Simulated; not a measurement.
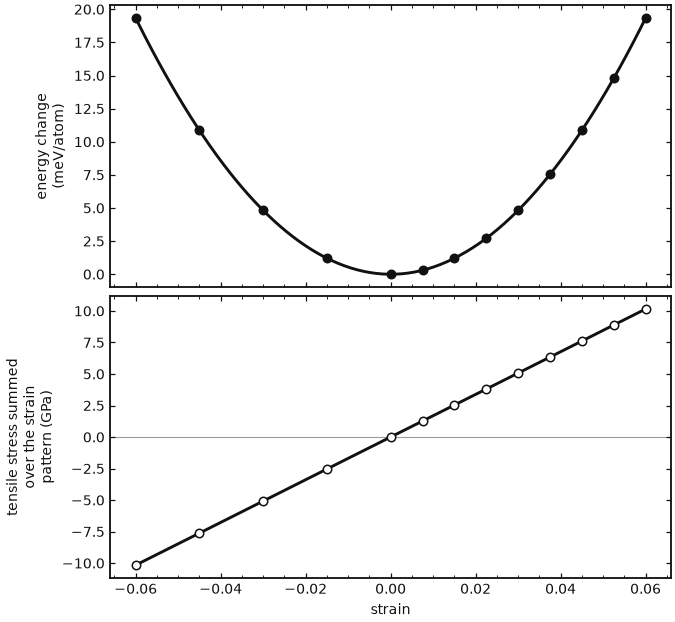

Calculation: homogeneous strain of a crystal along one Voigt pattern with engineering shear, fractional coordinates fixed, by plane-wave density functional theory with PAW datasets, free energies less that of the undisturbed cell; scalar-relativistic. Level: PBE, no spin polarisation.

wave cutoff 420 eV; k mesh 24×24×24; occupations Gaussian; smearing width 0.15 eV; k shift (0, 0, 0) (mesh steps); start relaxed; strain pattern (0, 0, 0, 1, 0, 0) (xx yy zz yz xz xy with engineering shear).

Structure:
```xyz
2
Lattice="0.0000 2.1665 2.1665 2.1665 0.0000 2.1665 2.1665 2.1665 0.0000" Properties=species:S:1:pos:R:3 pbc="T T T"
Ti    0.0000    0.0000    0.0000
C     2.1665    2.1665    2.1665
```

Figure. Energy change and tensile stress summed over the strain pattern against strain for TiC, space group Fm-3m (No. 225).

The points at strain −0.045, −0.015, 0.03 and 0.06 follow from computed ones by symmetry.

The energy change is 19.33 meV/atom at strain −0.0600 and 19.33 meV/atom at 0.0600; the lowest computed point is at strain 0.0000 (0.00 meV/atom), and no other minimum shows. The tensile stress summed over the strain pattern rises from −10.2 GPa at strain −0.0600 to 10.2 GPa at 0.0600, and changes sign near 0.000. The slope of stress against strain at the start, which at zero pressure is the clamped-ion constant C44, is 169 GPa. The tensile stress at start is 0 GPa.

Time and hardware: 9 of the runs behind this (PBE single point; inputs of 2 atoms) needed 3.8 to 18 s of wall time each (median 14 s), on one thread of Intel Xeon 6975P-C (Granite Rapids). Launch command: `dft run input.yaml --threads 1 --pin off --max-ram 2560MiB --backend cpu --events-out ev --progress --plain --runs-dir out`. The hosts were shared, and the program was a development build.
